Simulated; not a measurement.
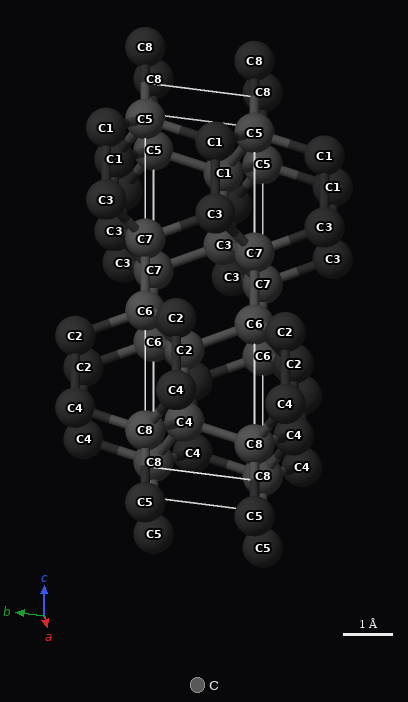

The structure as given in the input (ball-and-stick view of the cell of the calculation, seen at an oblique angle; neighbours outside the cell are drawn fainter; atoms are numbered from 1 in the order of the input).

# What a change does: geometry relaxation on C

System: C (P6₃/mmc, 8 atoms in the cell).
Method of the first run: Kohn-Sham DFT of a periodic cell, RPBE, built-in PAW, no spin polarisation.

The structure derives from an entry of the Crystallography Open Database. Text and figures count atoms from 1; the logs count them from 0 in places.

### Input, the first run
```yaml
crystal:
  lattice:
    - [2.5221, 0.0, 0.0]
    - [-1.26105, 2.1842026709, 0.0]
    - [0.0, 0.0, 8.2371]
  atoms:
    - { symbol: C, position: [0.6666666667, 0.3333333333, 0.84375] }
    - { symbol: C, position: [0.3333333333, 0.6666666667, 0.34375] }
    - { symbol: C, position: [0.6666666667, 0.3333333333, 0.65625] }
    - { symbol: C, position: [0.3333333333, 0.6666666667, 0.15625] }
    - { symbol: C, position: [0.0, 0.0, 0.90625] }
    - { symbol: C, position: [0.0, 0.0, 0.40625] }
    - { symbol: C, position: [0.0, 0.0, 0.59375] }
    - { symbol: C, position: [0.0, 0.0, 0.09375] }
hamiltonian:
  xc: rpbe
  pseudopotentials: { kind: paw }
kpoints:
  mp_grid: { grid: [12, 12, 4] }
scf:
  occupations: { method: fermi_dirac, width: 0.05 }
output:
  forces: true
  stress: true
relax:
  f_tol: 0.01
  max_steps: 40
  cell: { stress_tol: 0.05 }
```

Launched with:
```bash
dft run input.yaml --threads 4 --pin off --max-ram 11264MiB --backend cpu --events-out ev --progress --plain --runs-dir out
```

Hardware: 4 threads of Arm Neoverse V2, 24 GiB of memory available, shared host.

### Output, shortened to warnings, some set-up lines, iterations and results (the first run)
```
Basis set: ecut = 420 eV, 909 PW (Γ), exchange–correlation on 36×36×120 points (8 copies of the dense FFT grid, shifted against one another)
Symmetry: 24 space group operations
k-points: 57 of 576
Initial density: superposition of atomic densities (neutral atoms: chi_scale 0, normalization atom), corrected by the library's trained network
[...]
SCF iter   1: F=—  HF=-2016.284738 eV  |F-HF|=—  |Δ(HF+E_count)|=         —  Δρ=5.22e-3  dr2=5.16e-3  ethr=1.77e-3  ⟨swp⟩=5.8  Hψ=6580  notcnv=0  defer=19
SCF iter   2: F=—  HF=-2016.284279 eV  |F-HF|=—  |Δ(HF+E_count)|=   4.59e-4  Δρ=2.34e-3  dr2=7.59e-4  ethr=1.61e-5  ⟨swp⟩=2.6  Hψ=2736  notcnv=0  defer=56
SCF iter   3: F=—  HF=-2016.284592 eV  |F-HF|=—  |Δ(HF+E_count)|=   3.13e-4  Δρ=5.69e-4  dr2=8.16e-5  ethr=2.37e-6  ⟨swp⟩=2.4  Hψ=2071  notcnv=0  defer=56
SCF iter   4: F=—  HF=-2016.284642 eV  |F-HF|=—  |Δ(HF+E_count)|=   5.06e-5  Δρ=1.15e-4  dr2=2.76e-6  ethr=2.55e-7  ⟨swp⟩=2.1  Hψ=1860  notcnv=0  defer=56
SCF iter   5: F=-2016.284645 eV  HF=-2016.284645 eV  |F-HF|=3.73e-8  |Δ(HF+E_count)|=   2.93e-6  Δρ=1.34e-5  dr2=4.18e-8  ethr=8.63e-9  ⟨swp⟩=2.2  Hψ=2058  notcnv=0  defer=56
[... 55 lines ...]
SCF iter   5: F=-2016.325654 eV  HF=-2016.325654 eV  |F-HF|=4.55e-13  |Δ(HF+E_count)|=  1.14e-12  Δρ=2.66e-8  dr2=1.93e-13  ethr=1.00e-12  ⟨swp⟩=1.0  Hψ=1368  notcnv=0
SCF iter   6: F=-2016.325654 eV  HF=-2016.325654 eV  |F-HF|=4.55e-13  |Δ(HF+E_count)|=  4.55e-13  Δρ=1.30e-8  dr2=1.52e-14  ethr=1.00e-12  ⟨swp⟩=1.0  Hψ=1368  notcnv=0
SCF iter   7: F=-2016.325654 eV  HF=-2016.325654 eV  |F-HF|=2.27e-13  |Δ(HF+E_count)|=  2.27e-13  Δρ=7.76e-9  dr2=6.58e-15  ethr=1.00e-12  ⟨swp⟩=1.8  Hψ=3123  notcnv=0
SCF 8 converged in 7 iterations: F = -2016.325654 eV  dr2 = 6.58e-15
relax step   8: F+E_penalty+E_count = -2016.32565421 eV  Δ(F+E_penalty+E_count) = -9.161e-5 eV  max|allowed force component| = 6.066e-5 eV/Å  Δτ_max = 0.0000 Å  P = +0.002 …
basis re-selected at this cell: Δ(F+E_penalty+E_count) = -9.161e-5 eV, ΔP = +0.001 GPa vs the last step (what re-selecting the basis moved, of the pressure what is left beyond the Pulay correction that the steps carried, after the strain that the cell walked since its last selection, with what the …
SCF converged after 7 iterations
Free energy (F): -2016.325654 eV
Harris-Foulkes:  -2016.325654 eV  (|F-HF|=2.27e-13)
Internal energy: -2016.325654 eV  (E = F + TS)
E sigma→0 (E₀):  -2016.325654 eV
Fermi energy:    15.432953 eV
--- Per-component energies (eV) ---
  E_band       = 134.183016
  E_kinetic    = 732.308905
  E_local      = -491.657342  (includes V_loc(G=0)·N_el)
  E_nonlocal   = 207.709126
  E_hartree    = 108.844771
  E_xc         = -389.219881
  E_vxc        = -482.680086  (∫ρ·V_xc dr)
  E_paw        = -802.238236  (= ΣΔE_a)
  E_vpaw       = -49.187203  (= ΣTr[D̂ρ^β])
  E_aug_tail   = 0.000074  (compensation charges beyond the density's cutoff)
  E_ewald      = -1381.954556
  E_core_change = -0.118515  (= ΣΔE_core)
  E_smearing   = -0.000000  (= −TS)
  E_closure    = -0.000000  (closes the sum)
  Σ components = -2016.325654   (vs F -2016.325654, Δ=0.00e0)
--- Forces (eV/Å), atoms counted from 1 ---
  atom   1  C      0.00000000    -0.00000000     0.00004610
  atom   2  C     -0.00000000     0.00000000     0.00004610
  atom   3  C     -0.00000000    -0.00000000    -0.00004610
  atom   4  C     -0.00000000     0.00000000    -0.00004610
  atom   5  C      0.00000000     0.00000000    -0.00006066
  atom   6  C      0.00000000    -0.00000000    -0.00006066
  atom   7  C     -0.00000000     0.00000000     0.00006066
  atom   8  C      0.00000000    -0.00000000     0.00006066
  max |Σ_I F_I| component: 7.40e-17 eV/Å
--- Stress (GPa, compression-positive) ---
        0.002377       0.000000       0.000000
        0.000000       0.002377       0.000000
        0.000000       0.000000       0.001211
  P = ⅓ Tr σ = 0.0020 GPa (0.020 kbar)
--- Relaxed structure (6 steps of the walk, 6 accepted, 2 SCFs on fresh bases) ---
  F+E_penalty+E_count = -2016.32565421 eV   max|allowed force component| = 6.066e-5 eV/Å   (the final SCF, on the basis selected at the relaxed cell)
  cell:  # Å, volume = 46.2524 Å³
    - [2.530111661656912, 7.802211510152216e-36, 0.0]
    - [-1.265055830828456, 2.191140973406144, 0.0]
[...]
```

The input of the second run differs as follows (lines with − go, lines with + come):
```diff
-  xc: rpbe
+  xc: revpbe
```

What does this change do to the results?

The total energies belong to different methods, so their difference says nothing on which is more stable or more accurate. The volume per atom goes from 5.78 to 5.76 Å³. The functional changes from RPBE to revPBE. The number of SCF iterations is the same.

### Output, shortened to warnings, some set-up lines, iterations and results (the second run)
```
Basis set: ecut = 420 eV, 909 PW (Γ), exchange–correlation on 36×36×120 points (8 copies of the dense FFT grid, shifted against one another)
Symmetry: 24 space group operations
k-points: 57 of 576
Initial density: superposition of atomic densities (neutral atoms: chi_scale 0, normalization atom), corrected by the library's trained network
[...]
SCF iter   1: F=—  HF=-2013.562958 eV  |F-HF|=—  |Δ(HF+E_count)|=         —  Δρ=4.56e-3  dr2=4.28e-3  ethr=1.77e-3  ⟨swp⟩=5.8  Hψ=6563  notcnv=0  defer=19
SCF iter   2: F=—  HF=-2013.562451 eV  |F-HF|=—  |Δ(HF+E_count)|=   5.08e-4  Δρ=2.01e-3  dr2=5.72e-4  ethr=1.34e-5  ⟨swp⟩=2.5  Hψ=2757  notcnv=0  defer=54
SCF iter   3: F=—  HF=-2013.562699 eV  |F-HF|=—  |Δ(HF+E_count)|=   2.48e-4  Δρ=5.44e-4  dr2=6.01e-5  ethr=1.79e-6  ⟨swp⟩=2.5  Hψ=2078  notcnv=0  defer=54
SCF iter   4: F=—  HF=-2013.562751 eV  |F-HF|=—  |Δ(HF+E_count)|=   5.17e-5  Δρ=1.07e-4  dr2=2.00e-6  ethr=1.88e-7  ⟨swp⟩=2.2  Hψ=1876  notcnv=0  defer=54
SCF iter   5: F=-2013.562753 eV  HF=-2013.562753 eV  |F-HF|=2.42e-8  |Δ(HF+E_count)|=   2.32e-6  Δρ=1.15e-5  dr2=2.94e-8  ethr=6.24e-9  ⟨swp⟩=2.2  Hψ=2014  notcnv=0  defer=54
[... 55 lines ...]
SCF iter   5: F=-2013.596443 eV  HF=-2013.596443 eV  |F-HF|=9.09e-13  |Δ(HF+E_count)|=  4.55e-13  Δρ=3.08e-8  dr2=1.64e-13  ethr=1.00e-12  ⟨swp⟩=1.0  Hψ=1368  notcnv=0
SCF iter   6: F=-2013.596443 eV  HF=-2013.596443 eV  |F-HF|=0.00e0  |Δ(HF+E_count)|=  9.09e-13  Δρ=1.27e-8  dr2=2.37e-14  ethr=1.00e-12  ⟨swp⟩=1.0  Hψ=1368  notcnv=0
SCF iter   7: F=-2013.596443 eV  HF=-2013.596443 eV  |F-HF|=6.82e-13  |Δ(HF+E_count)|=  2.27e-13  Δρ=6.52e-9  dr2=3.86e-15  ethr=1.00e-12  ⟨swp⟩=1.8  Hψ=3126  notcnv=0
SCF 8 converged in 7 iterations: F = -2013.596443 eV  dr2 = 3.86e-15
relax step   8: F+E_penalty+E_count = -2013.59644306 eV  Δ(F+E_penalty+E_count) = -8.702e-5 eV  max|allowed force component| = 1.448e-4 eV/Å  Δτ_max = 0.0000 Å  P = +0.003 …
basis re-selected at this cell: Δ(F+E_penalty+E_count) = -8.702e-5 eV, ΔP = +0.002 GPa vs the last step (what re-selecting the basis moved, of the pressure what is left beyond the Pulay correction that the steps carried, after the strain that the cell walked since its last selection, with what the …
SCF converged after 7 iterations
Free energy (F): -2013.596443 eV
Harris-Foulkes:  -2013.596443 eV  (|F-HF|=6.82e-13)
Internal energy: -2013.596443 eV  (E = F + TS)
E sigma→0 (E₀):  -2013.596443 eV
Fermi energy:    15.470057 eV
--- Per-component energies (eV) ---
  E_band       = 134.849025
  E_kinetic    = 733.316206
  E_local      = -491.716591  (includes V_loc(G=0)·N_el)
  E_nonlocal   = 208.907851
  E_hartree    = 108.638902
  E_xc         = -389.241972
  E_vxc        = -482.854160  (∫ρ·V_xc dr)
  E_paw        = -799.831111  (= ΣΔE_a)
  E_vpaw       = -50.082159  (= ΣTr[D̂ρ^β])
  E_aug_tail   = 0.000073  (compensation charges beyond the density's cutoff)
  E_ewald      = -1383.576461
  E_core_change = -0.093340  (= ΣΔE_core)
  E_smearing   = -0.000000  (= −TS)
  E_closure    = 0.000000  (closes the sum)
  Σ components = -2013.596443   (vs F -2013.596443, Δ=0.00e0)
--- Forces (eV/Å), atoms counted from 1 ---
  atom   1  C     -0.00000000    -0.00000000     0.00001388
  atom   2  C      0.00000000     0.00000000     0.00001388
  atom   3  C      0.00000000    -0.00000000    -0.00001388
  atom   4  C      0.00000000     0.00000000    -0.00001388
  atom   5  C     -0.00000000     0.00000000    -0.00014475
  atom   6  C      0.00000000    -0.00000000    -0.00014475
  atom   7  C     -0.00000000     0.00000000     0.00014475
  atom   8  C      0.00000000    -0.00000000     0.00014475
  max |Σ_I F_I| component: 3.70e-17 eV/Å
--- Stress (GPa, compression-positive) ---
        0.001645      -0.000000       0.000000
        0.000000       0.001645       0.000000
        0.000000       0.000000       0.005207
  P = ⅓ Tr σ = 0.0028 GPa (0.028 kbar)
--- Relaxed structure (6 steps of the walk, 6 accepted, 2 SCFs on fresh bases) ---
  F+E_penalty+E_count = -2013.59644306 eV   max|allowed force component| = 1.448e-4 eV/Å   (the final SCF, on the basis selected at the relaxed cell)
  cell:  # Å, volume = 46.0899 Å³
    - [2.5271041625892, 3.369136788474821e-36, 0.0]
    - [-1.2635520812946, 2.188536402811647, 0.0]
[...]
```

### The two runs side by side

```tsv
quantity	the first run	the second run
outcome	converged	converged
free energy per atom (eV)	−252.0407	−251.6996
pressure (GPa)	0.00	0.00
volume per atom (Å³)	5.78	5.76
largest force (eV/Å)	0.000	0.000
SCF iterations	49	49
irreducible k-points	57	57
```

For both runs: Points of doubt noted for this run: forces on files of another functional.

Wall-clock times with 8 atoms in the input: RPBE cell relaxation, 6.2 s on 4 threads of Arm Neoverse V2; revPBE cell relaxation, 6.3 s on 4 threads of Arm Neoverse V1. Each time covers all that its run computed. The machines were shared, so the times are rough. The program was a development build.
